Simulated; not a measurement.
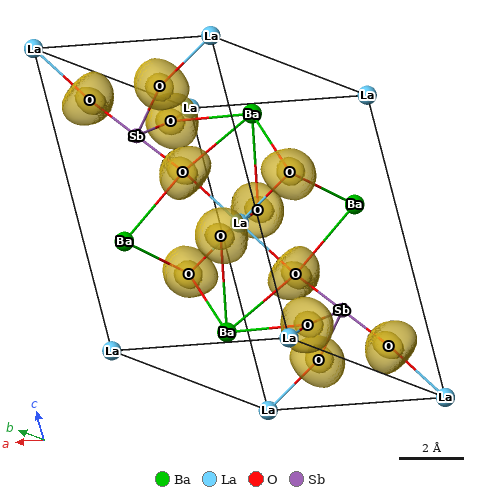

Ba$_{2}$LaSbO$_{6}$. Isosurface of the electron localisation function at 0.75 (yellow), seen at an oblique angle. Core shells and regions of very low density are left out. Sticks mark near contacts.

Space group R-3; a structure from a database of computed crystals, not necessarily the ambient phase; Hubbard U of 7 eV on O p only.

Method: DFT PBE+U, scalar-relativistic, plane waves, PAW.

The calculation's input:

```
crystal:
  lattice:
    - [3.0867218958, 5.3463591523, 0.0]
    - [6.1734437916, 0.0, 0.0]
    - [3.0867218958, 1.7821197174, -9.8992692173]
  atoms:
    - { symbol: Ba, position: [0.1270677679, 0.1270677679, 0.6187966964] }
    - { symbol: Ba, position: [0.6270677679, 0.6270677679, 0.1187966964] }
    - { symbol: Ba, position: [0.3729322321, 0.3729322321, 0.8812033036] }
    - { symbol: Ba, position: [0.8729322321, 0.8729322321, 0.3812033036] }
    - { symbol: La, position: [0.5, 0.5, 0.5] }
    - { symbol: La, position: [0.0, 0.0, 0.0] }
    - { symbol: O, position: [0.0797916073, 0.2011417199, 0.1339239906] }
    - { symbol: O, position: [0.5797916073, 0.7011417199, 0.6339239906] }
    - { symbol: O, position: [0.2988582801, 0.9148573179, 0.3660760094] }
    - { symbol: O, position: [0.7988582801, 0.4148573179, 0.8660760094] }
    - { symbol: O, position: [0.5851426821, 0.0797916073, 0.1339239906] }
    - { symbol: O, position: [0.0851426821, 0.5797916073, 0.6339239906] }
    - { symbol: O, position: [0.9148573179, 0.4202083927, 0.3660760094] }
    - { symbol: O, position: [0.4148573179, 0.9202083927, 0.8660760094] }
    - { symbol: O, position: [0.2011417199, 0.5851426821, 0.1339239906] }
    - { symbol: O, position: [0.7011417199, 0.0851426821, 0.6339239906] }
    - { symbol: O, position: [0.4202083927, 0.2988582801, 0.3660760094] }
    - { symbol: O, position: [0.9202083927, 0.7988582801, 0.8660760094] }
    - { symbol: Sb, position: [0.25, 0.25, 0.25] }
    - { symbol: Sb, position: [0.75, 0.75, 0.75] }
basis:
  ecutwfc: 420
  xc_grid: 2
kpoints:
  mp_grid: { grid: [2, 2, 2], shift: [0.0, 0.0, 0.0] }
hamiltonian:
  xc: pbe
  hubbard: { sites: [{ species: O, l: p, u_eff: 7.0 }] }
scf:
  occupations: { method: gaussian, width: 0.02 }
output:
  forces: true
  stress: true
  eigenvalues: true
  write_density: true
  write_potential: true
  elf: true
  volumetric_format: npy
```

Run with:

```sh
dft run input.yaml --threads 8 --pin off --max-ram 14336MiB --backend cpu --events-out ev --progress --plain --runs-dir out
```

Question: Where are the electrons localised?

Answer: The surface consists of twelve regions wrapped around O (the valence shell of each), counted in one cell of 20 atoms. Regions shared between cells count once.

Values along the shortest contacts:
Sb–O (1.99 Å): the ELF peaks at about 0.80 in the valence shell of O, 0.6 Å from its nucleus, and is about 0.30 at the midpoint. La–O (2.41 Å): the ELF is about 0.20 at the midpoint; a closed-shell, largely ionic contact.

Question: Metal or insulator at this level of theory?

Answer: It is gapped, with a Kohn–Sham gap of 5.7 eV on the k-point mesh (the band edges may lie off the mesh, which would make the gap smaller).

Run time: the PBE+U single point behind this (20 atoms in its input) took 3.4 s on 8 threads of Arm Neoverse V1, with a peak memory of 1.1 GiB. The host was shared, and the program was a development build.
